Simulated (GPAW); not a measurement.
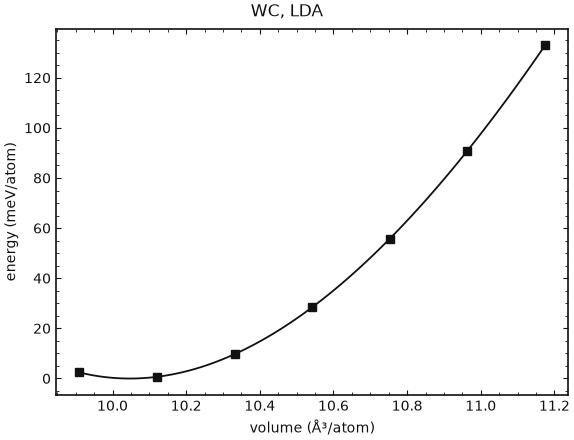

The figure shows the energy against volume for WC, space group Fm-3m (No. 225).

Starting cell:
```cif
data_structure
_symmetry_space_group_name_H-M 'P 1'
_symmetry_Int_Tables_number 1
_cell_length_a 3.1009
_cell_length_b 3.1009
_cell_length_c 3.1009
_cell_angle_alpha 60.000
_cell_angle_beta 60.000
_cell_angle_gamma 60.000
_cell_volume 21.08
loop_
_atom_site_label
_atom_site_type_symbol
_atom_site_fract_x
_atom_site_fract_y
_atom_site_fract_z
_atom_site_occupancy
W1 W 0.00000 0.00000 0.00000 1
C1 C 0.50000 0.50000 0.50000 1
```

How it was computed, with GPAW 26.7.0: PAW DFT in plane waves, on a grid or in atomic orbitals, no spin polarisation; energies at scaled volumes of the given cell, shape and fractions fixed, counted from the fit's minimum, third-order Birch-Murnaghan fit. Level: LDA.

- k mesh: 10×10×10
- occupations: Fermi–Dirac
- smearing width: 0.05 eV
- potentials: GPAW PAW data sets (gpaw data 1.2.1)
- wave cutoff: 800 eV
- program settings: basis pw

From this curve and the settings, what does the calculation give for the pressure at the same points?

The pressure falls from 5.51 GPa at volume 9.91 Å³/atom to −34.61 GPa at 11.17 Å³/atom, and changes sign near 10.04 Å³/atom.

```tsv
volume (Å³/atom)	pressure (GPa)
9.91	5.51
10.12	-3.16
10.33	-10.92
10.54	-17.87
10.75	-24.08
10.96	-29.64
11.17	-34.61
```

The LDA equation of state behind this (2 atoms in its input) took 2.5 min on one thread of Arm Neoverse V1. The host was shared, so the time is rough.
